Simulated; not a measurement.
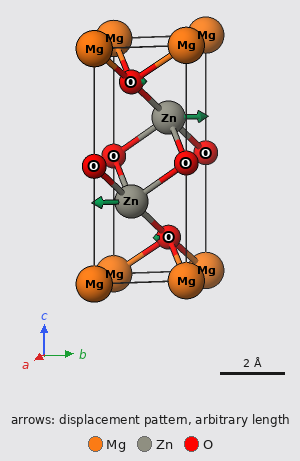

The lowest optical mode of crystalline MgZn$_{2}$O$_{3}$, space group P-3m1 (No. 164), at the zone centre. The green arrows give the relative displacements of the atoms. Style: ball-and-stick. Shown: the cell of the calculation, slightly off an axis.

Theory: DFT PBE, scalar-relativistic, plane waves, PAW. Settings: plane-wave cutoff 420 eV; k-point mesh 12 × 12 × 4; occupations fixed; no spin polarisation.

Frequencies are those without the non-analytic (LO–TO) term.

**Is the structure stable against all modes at this point?**

Yes: this softest mode has a real frequency, and so have all others here. That speaks for this wave vector alone: the rest of the zone isn't judged here. This is the E_g mode (doubly degenerate; one member of the set is drawn) at 109 cm⁻¹, the lowest optical level, Raman-active by symmetry. The Mg and O (1b) atoms stay at rest; atoms of one kind move against one another, with no net shift of any sublattice; the kinetic energy is shared as Zn 99 %, O 1 %.

Time and hardware: the PBE phonon run behind this took 10 min of wall time on one thread of AMD EPYC 7R43 (Zen 3), with a peak memory of 1.6 GiB. Launch command: `dft run input.yaml --threads 1 --pin off --max-ram 2560MiB --backend cpu --events-out ev --progress --plain --runs-dir out`. The host was shared with other jobs. The program was a development build.
